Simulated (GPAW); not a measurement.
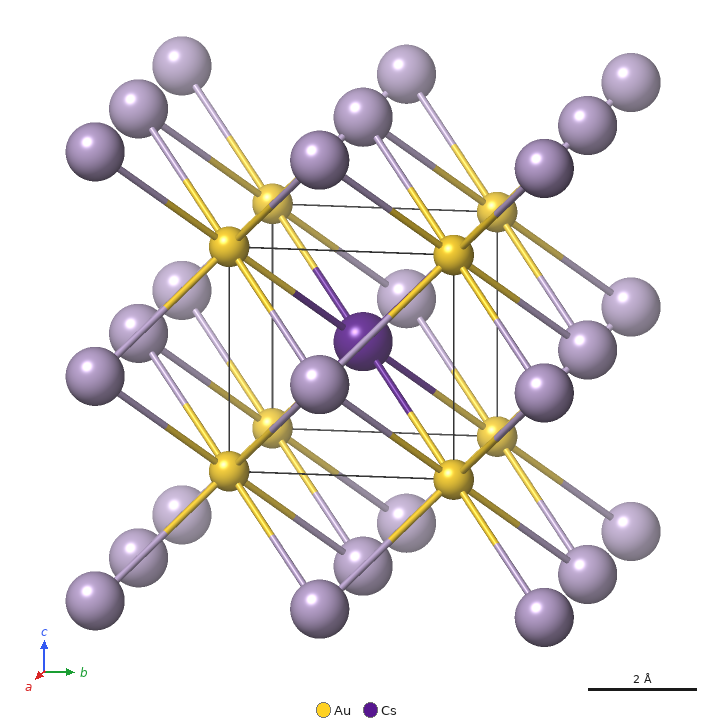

CsAu, caesium chloride (CsCl, B2) type, space group Pm-3m (No. 221), a = 4.258 Å, b = 4.258 Å, c = 4.258 Å, α = 90.00°, β = 90.00°, γ = 90.00°. The image is a ball-and-stick drawing of a crystal, viewed slightly off an axis. Lines trace the edges of the conventional unit cell. The first bonded neighbours in the surrounding cells are also shown, in fainter colours. The cell is a measured structure from the Crystallography Open Database.

One fixed geometry was run with a growing Hubbard U on Au d. Alike in all runs: GPAW 26.7.0; functional PBEsol; potentials PAW data sets generated in the run's folder for this functional; cutoff 600 eV; k mesh 6 × 6 × 6 on the run's cell of 2 atoms; occupations fermi-dirac, width 0.05 eV; no spin polarisation; no spin-orbit coupling.

| U (eV) | gap (eV) | pressure (GPa) |
| --- | --- | --- |
| 0 | 0.83 | -0.7 |
| 1 | 0.75 | -0.6 |
| 2 | ? | ? |
| 3 | 0.59 | -0.5 |
| 4 | 0.51 | -0.4 |
| 6 | 0.36 | -0.2 |
| 8 | 0.22 | -0.1 |

### What would you expect at U = 2 eV?

At U = 2 eV the run gave a gap of 0.67 eV and a pressure of -0.6 GPa. A straight line between the neighbouring rows gives 0.67 eV, which is close.

Total energies at different U can't be compared. Gaps are the least found on the k-mesh, which can miss the band edges.

Caveat: spin-orbit coupling is left out, which shifts the gaps of compounds of heavy elements; gaps of a few tenths of an eV or less are fragile: at this level of theory the bands may already be inverted off the mesh, while measured gaps, where the compound is known, are often wider than semilocal functionals give.

Wall-clock times with 2 atoms in the input: PBEsol+U band structure (6 runs), 89 to 95 s each; PBEsol band structure, 92 s. They ran on one thread of Arm Neoverse V1. This isn't a like-for-like benchmark. The hosts were shared, so the times are rough.
